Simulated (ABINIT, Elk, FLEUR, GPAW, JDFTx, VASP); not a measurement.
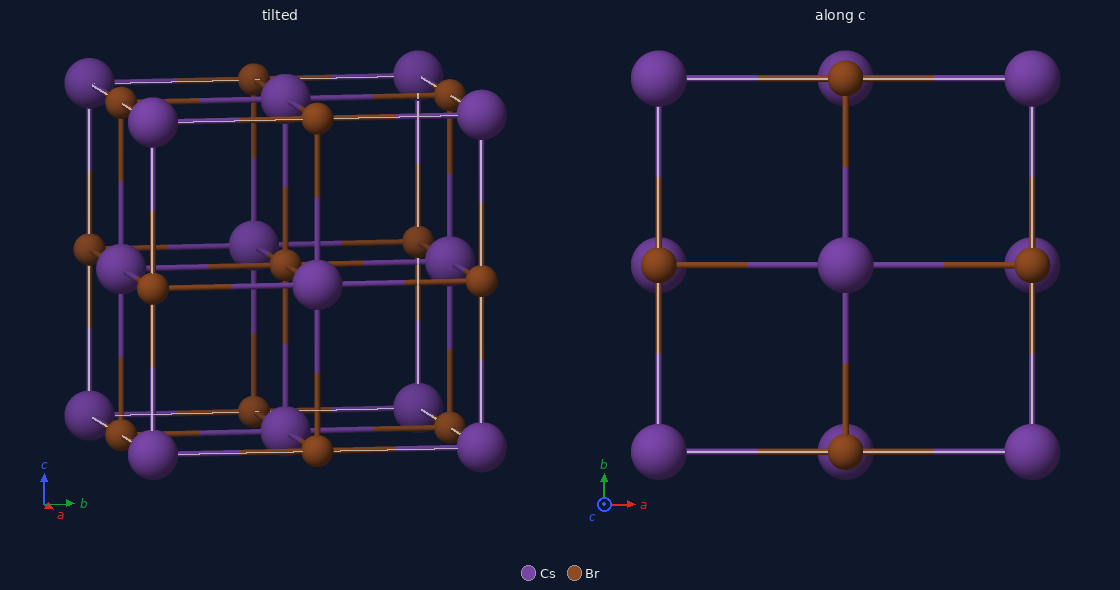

CsBr, rock salt (NaCl type), space group Fm-3m (No. 225), a = 7.322 Å, b = 7.322 Å, c = 7.322 Å, α = 90.00°, β = 90.00°, γ = 90.00° (49.07 Å³/atom). We look at a ball-and-stick model of the crystal slightly off an axis and along the c axis. The wireframe shows the conventional unit cell. The cell is a structure listed in the Materials Project. It needn't be the stable form of this composition.

The cell was scaled uniformly, at fixed shape and fractional positions, in six programs or potential sets. Alike in all runs: functional PBE; k mesh 6 × 6 × 6 on the run's cell of 2 atoms; occupations fermi-dirac, width 0.05 eV; no spin polarisation; no spin-orbit coupling.

Energies from FLEUR (all-electron):

| volume (Å³/atom) | E − E(lowest point) (meV/atom) |
| --- | --- |
| 46.125 | 14.31 |
| 47.107 | 8.15 |
| 48.088 | 3.85 |
| 49.070 | 1.19 |
| 50.051 | 0.00 |
| 51.032 | 0.09 |
| 52.014 | 1.33 |

Q: What equilibrium volume and bulk modulus do these points give?

A: V0 = 50.46 Å³/atom (a0 = 7.391 Å), B0 = 10.3 GPa and B0′ = 5.2. V0 lies 2.8 % above the volume of the cell as given.

The same fit in all programs:

```tsv
program	V0 (Å³/atom)	a0 (Å)	B0 (GPa)	B0′
FLEUR (all-electron)	50.46	7.391	10.3	5.2
JDFTx (PseudoDojo 0.5 standard)	50.39	7.387	10.4	5.1
GPAW (PAW data 1.2.1)	50.60	7.398	10.3	5.2
Elk (all-electron)	50.46	7.390	10.4	5.1
ABINIT (JTH PAW PBE v2.0)	50.77	7.406	10.1	5.1
VASP (PBE potentials, release 64 Cs_sv, Br)	?	?	?	?
```

Q: Estimate the row of VASP (PBE potentials, release 64 Cs_sv, Br).

A: V0 = 50.61 Å³/atom, a0 = 7.398 Å, B0 = 10.3 GPa and B0′ = 5.2. The other rows span 50.39 to 50.77 Å³/atom and 10.1 to 10.4 GPa.

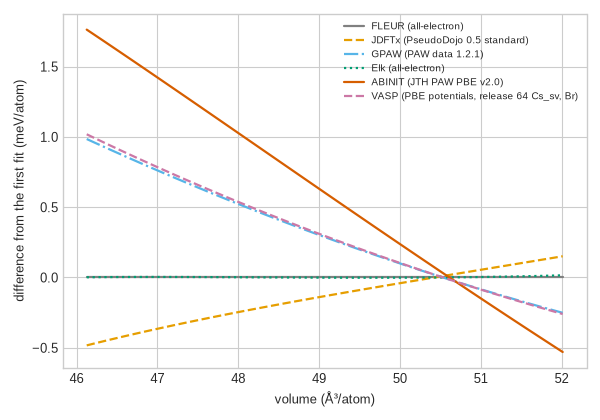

Each fitted curve, counted from its own minimum, less that of FLEUR (all-electron). With one functional throughout, the spread comes from potentials, basis sets and numerical settings; B0′ is uncertain by a few tenths over so narrow a range.

Wall-clock times with 2 atoms in the input: PBE equation of state in GPAW, 2 min on one thread. The hosts were shared with other jobs, which can slow a run.
